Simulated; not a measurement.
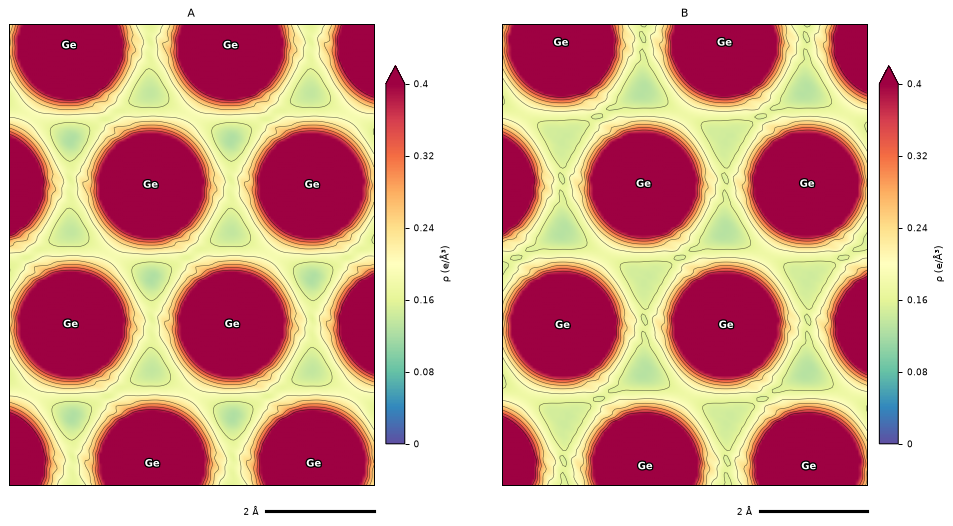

Ge. The valence electron density of two cells that differ in size, on the (001) plane of each (indices in the axes of the calculation cell), at one length scale and on one colour scale; one has 18.6 and the other 19.3 Å³ an atom.

Level of theory: Kohn-Sham DFT of a periodic cell, LDA, built-in PAW.

In a PAW calculation such maps are meaningful between the atoms, not at the nuclei.

The larger cell:

```
Ge
1.0
     1.51724   -2.64558    0.00000
     1.51724    2.64558    0.00000
     0.00000    0.00000    4.82032
Ge
2
Direct
  0.33345 0.66655 0.25000
  0.66655 0.33345 0.75000
```

The smaller cell: a = 3.011 Å, b = 3.011 Å, c = 4.759 Å, α = 90.00°, β = 90.00°, γ = 120.33°.

**Which is the denser cell? Describe the effect of the change.**

Panel A is the smaller cell, by 4 % in volume. From the larger cell to the smaller, one Ge–Ge contact goes from 3.05 to 3.01 Å, and the density at its midpoint from 0.16 to 0.17 e/Å³; the pressure goes from −5 to −2.6 GPa.

Of two timed runs behind this (LDA single point; inputs of 2 atoms), the shorter took 2.6 s of wall time and the longer 2.9 s, on 2 threads of Intel Xeon at 2.7 GHz. The hosts were shared with other jobs. The program was a development build.
